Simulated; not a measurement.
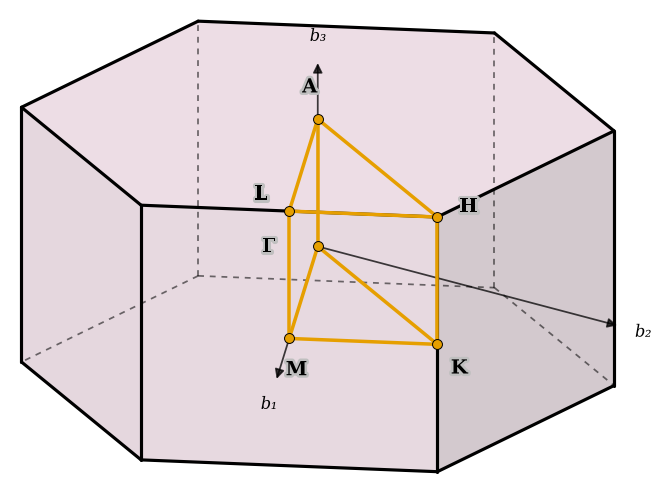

The figure shows the first Brillouin zone with its special points and a band path. Crystal: CdTe, the end point of a relaxation with DFT, PBEsol, plane waves, PAW. All values are computed from the atomic coordinates in the standard setting (tolerance 0.002 Å).

Labels and path follow the convention of Hinuma et al. (2017), as computed by seekpath; the arrows show the directions of the reciprocal primitive vectors b₁, b₂, b₃.

Name the Bravais lattice of the crystal.

A primitive hexagonal lattice (hP; extended symbol hP2). The zone is a hexagonal prism in its combinatorial type: 8 faces (6 with 4 edges, 2 with 6 edges), 18 edges, 12 vertices.

Write the standard path through the labelled points.

Γ–M–K–Γ–A–L–H–A | L–M | H–K

Run time: the PBEsol relaxation behind this (4 atoms in its input) needed 15 s of wall time on 2 threads of AMD EPYC 7R13 (Zen 3), with a peak memory of 0.65 GiB. The host was shared with other jobs. The program was a development build.
